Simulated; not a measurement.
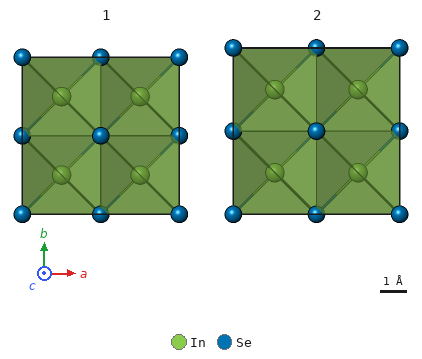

Two geometries of solid InSe (a generated structure, set up in F-43m) (coarse preliminary run), drawn at one scale. One is the start of a relaxation, the other its converged end. A polyhedral model of the conventional cell (4 times the calculation's cell), seen along the c axis. Lengths and directions refer to the drawn axes.

These are results of DFT r2SCAN, scalar-relativistic, plane waves, PAW, not measurements. (plane-wave cutoff 500 eV; k-point mesh 6 × 6 × 6; occupations gaussian; smearing width 0.1 eV; no spin polarisation; cell and atoms relaxed; force threshold 0.05 eV/Å; at most 60 steps)

Which geometry has the lower energy?

Answer. Structure 2 is the relaxed one. Case: As → Se on all its sites, cell and atoms relaxed. The atoms keep their places relative to the cell (all moves are under 0.005 Å). The volume changes by +18.9 %, with a = b = c 6.123 → 6.486 Å (+5.9 %). Some distances before and after: In–Se 2.651 → 2.809 Å. The space group stays F-43m (No. 216). After 2 accepted moves (3 points after the start) the energy has fallen by 0.304 eV per cell of the calculation. All forces vanish by symmetry, so only the cell relaxes. The pressure goes from 9.82 to 0.38 GPa. At 1 point the geometry stayed and the basis and grid were re-selected for the new cell (energy shift of 1.4 meV per cell of the calculation at most each time).

The r2SCAN cell relaxation behind this (2 atoms in its input) needed 9.4 s on one thread of AMD EPYC 9R45 (Zen 5), with a peak memory of 0.6 GiB. Launch command: `dft run input.yaml --threads 1 --pin off --max-ram 2560MiB --backend cpu --events-out ev --progress --plain --runs-dir out`. The host was shared, and the program was a development build.
